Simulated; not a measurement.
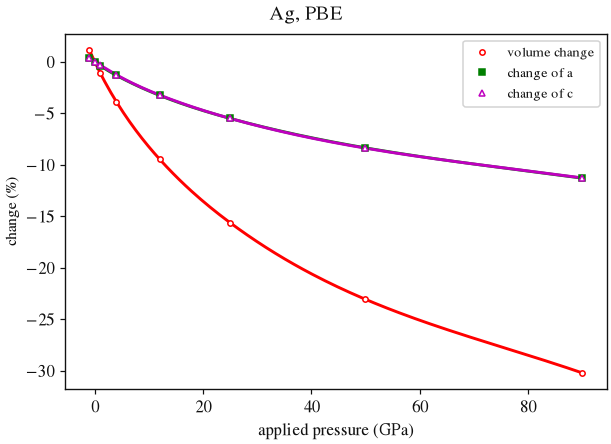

Volume change, change of a and change of c against applied pressure for Ag, space group P6_3/mmc (No. 194).

The change of b equals the change of a.

The volume change falls from 1.14 % at applied pressure −1 GPa to −30.22 % at 90 GPa. The change of a falls from 0.37 % at applied pressure −1 GPa to −11.31 % at 90 GPa. The change of c falls from 0.40 % at applied pressure −1 GPa to −11.29 % at 90 GPa. The solid is metallic at every point.

Computed with an electronic-structure code: volume, enthalpy and cell of a crystal along a series of hydrostatic pressures at zero temperature, keeping its symmetry; changes are against the given cell; the k mesh follows the cell and the gap; plane waves with PAW datasets, Γ-centred k mesh. Level: PBE, no spin polarisation.

- wave cutoff: 420 eV
- occupations: Gaussian
- k mesh at zero pressure: 18×18×10
- smearing width at zero pressure: 0.1 eV

Cell as given: a = 2.935 Å, b = 2.935 Å, c = 4.798 Å, α = 90.00°, β = 90.00°, γ = 120.00°; 2 atoms.

Limits of the calculation: far from the equilibrium volume.

Cost: 8 timed runs behind this (inputs of 2 atoms) took 26 to 85 s of wall time each (median 28 s), on one thread of Arm Neoverse N1 or Arm Neoverse V2. Among them: PBE cell relaxation, 85 s. The hosts were shared with other jobs. The program was a development build.
